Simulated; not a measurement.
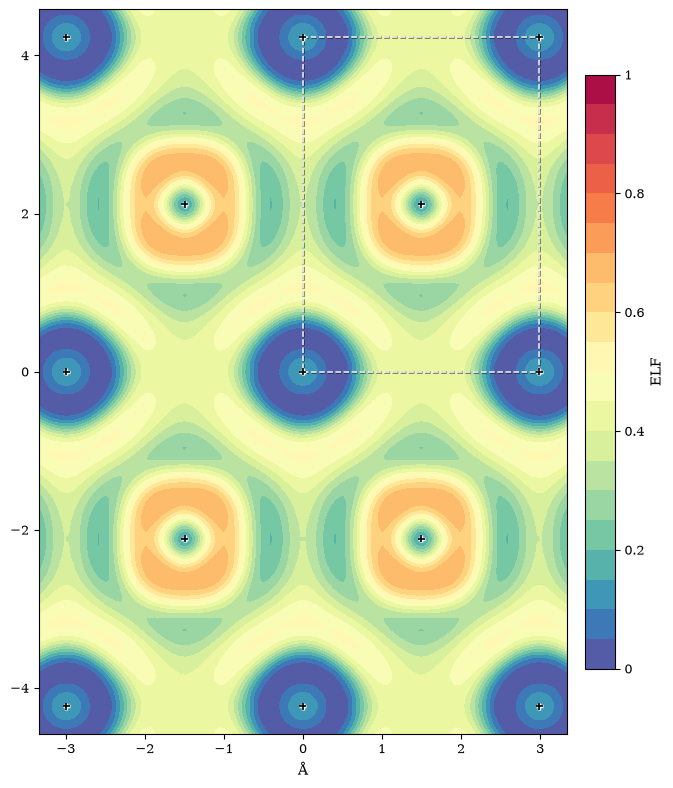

The electron localisation function on a plane through atoms (crosses mark nuclei in the plane).

All numbers below come from DFT PBEsol, scalar-relativistic, plane waves, PAW.

Candidates:
A. Hf2Cu, a = 3.17 Å, b = 3.17 Å, c = 11.14 Å, α = 90.00°, β = 90.00°, γ = 90.00°. Space group I4/mmm; started from the Hf2Cu prototype; computed pressure about −4 GPa in this cell; computed without spin polarisation.
B. AlRu, a = 2.99 Å, b = 2.99 Å, c = 2.99 Å, α = 90.00°, β = 90.00°, γ = 90.00°. Space group Pm-3m; started from the AlRu prototype; computed pressure about −3 GPa in this cell; computed without spin polarisation.

Which candidate gave the map?

Candidate B: AlRu on the (011) plane of the conventional cell, which holds Al and Ru. Al–Ru (2.59 Å): the ELF is about 0.40 at the midpoint.

Of two timed runs behind this (PBEsol single point; inputs of 2 to 3 atoms), the shorter took 1.9 s of wall time and the longer 49 s, on 4 threads of Arm Neoverse V1. The hosts were shared with other jobs. The program was a development build.
